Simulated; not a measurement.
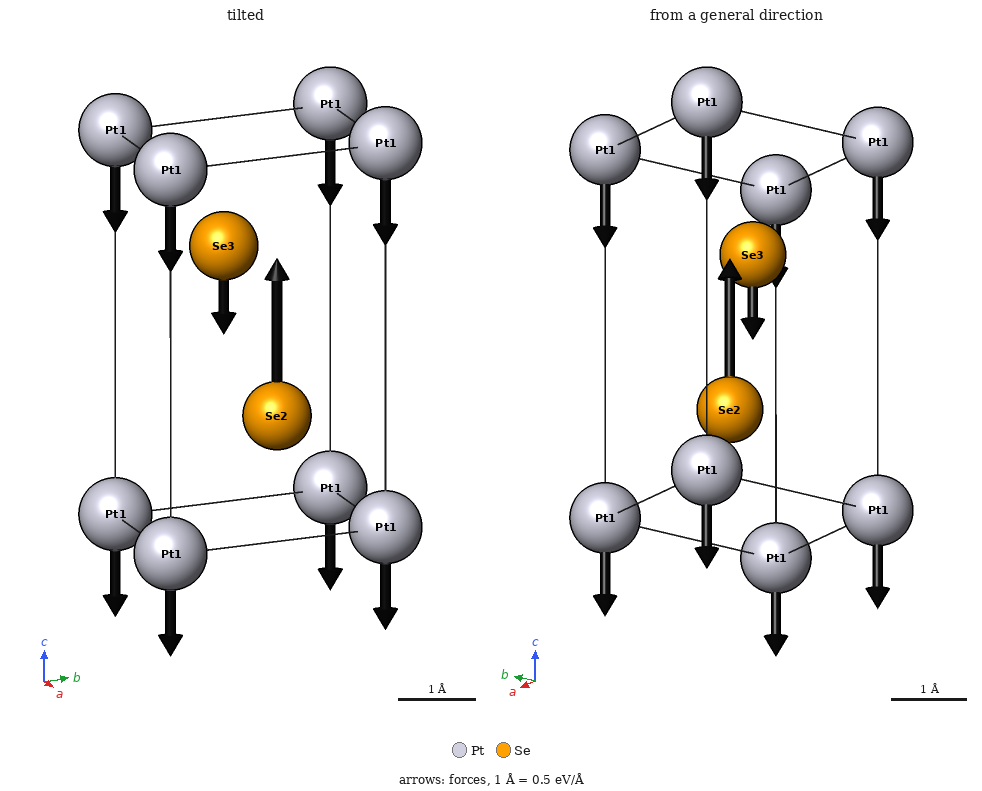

A spheres-only rendering, viewed slightly off an axis and from a general direction. The wireframe shows the simulation cell. The arrows are the computed forces on the atoms.

System: PtSe2. Results below were computed with an electronic-structure code, DFT PBE+D3(BJ), scalar-relativistic, plane waves, PAW; the settings were a cutoff energy of 420 eV, the zone sampled with 12×12×10 points, Gaussian smearing of 0.15 eV, no spin polarisation.

> Could this be the end point of a relaxation?

No. The atoms still feel forces of up to about 0.83 eV/Å, far above a usual threshold of 0.01 to 0.03 eV/Å.

> Identify the atom with the maximum force.

Se2, about 0.83 eV/Å.

> How do the mean forces compare between the elements?

Mean magnitudes: about Pt 0.45 eV/Å, Se 0.6 eV/Å.

The starting point was a structure as deposited in the Crystallography Open Database. The cell was then strained or its atoms displaced on purpose. The program was used for an electronic-structure calculation on it.

The PBE+D3(BJ) single point behind this (3 atoms in its input) took 9.1 s on 2 threads of Arm Neoverse V2, with a peak memory of 0.47 GiB. The host was shared with other jobs. The program was a development build.
